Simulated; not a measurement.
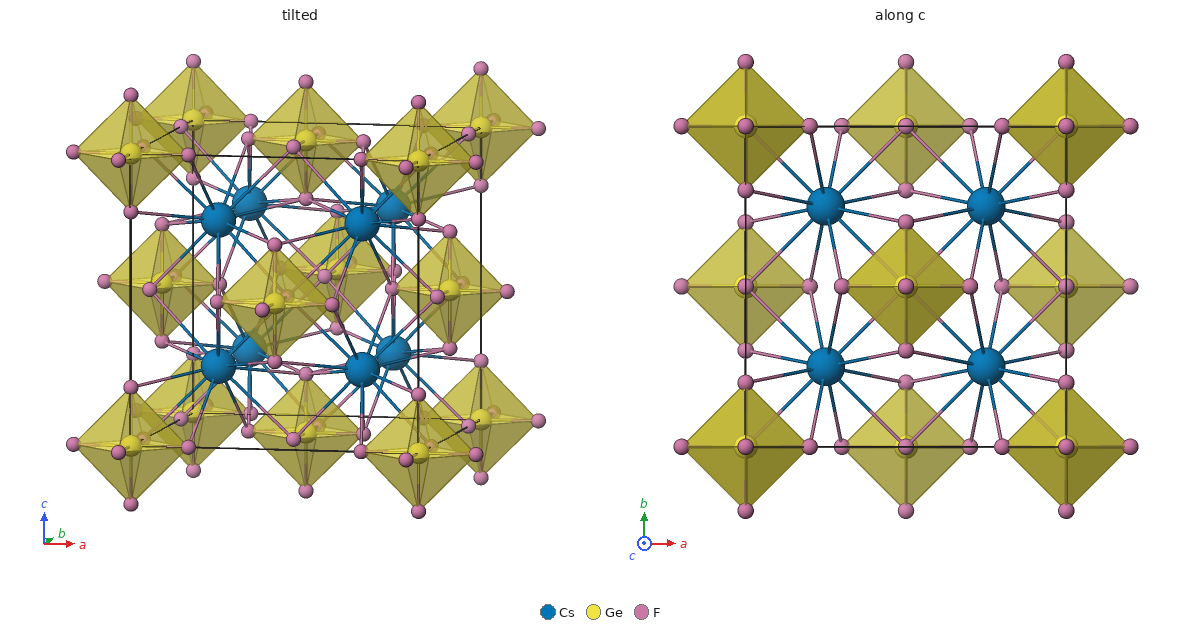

Drawn in the polyhedral manner and seen slightly off an axis and along the c axis. Atoms at the boundary of the conventional unit cell (the box) are drawn once for each face, edge or corner they touch. A few atoms beyond the faces are included.

Bonding distances used: Cs–F up to 3.91 Å, F–Ge up to 2.30 Å (cut-off distances).

The composition is Cs₂GeF₆.

Q: What lies around Ge?

A: Six F in an octahedral arrangement.

Q: To which atoms is each F bonded?

A: Each F has four Cs and one Ge in a distorted square pyramidal arrangement.

Q: Describe the connectivity.

A: With all bonds counted the structure is a three-dimensional framework. Leaving out the bonds to Cs, what remains is separate GeF6 groups.

Q: What shapes are drawn, and how do they link up?

A: The polyhedra are GeF6 octahedra; they share no atoms with one another.

Starting structure: a structure as deposited in the Crystallography Open Database. It is drawn as it came out of a relaxation with DFT, PBE, plane waves, PAW.

The PBE relaxation behind this (9 atoms in its input) took 10 s of wall time on 2 threads of AMD EPYC 7R13 (Zen 3), with a peak memory of 0.73 GiB. Command: `dft run input.yaml --threads 2 --pin off --max-ram 20275MiB --backend cpu --events-out ev --progress --plain --runs-dir out`. The host was shared with other jobs. The program was a development build.
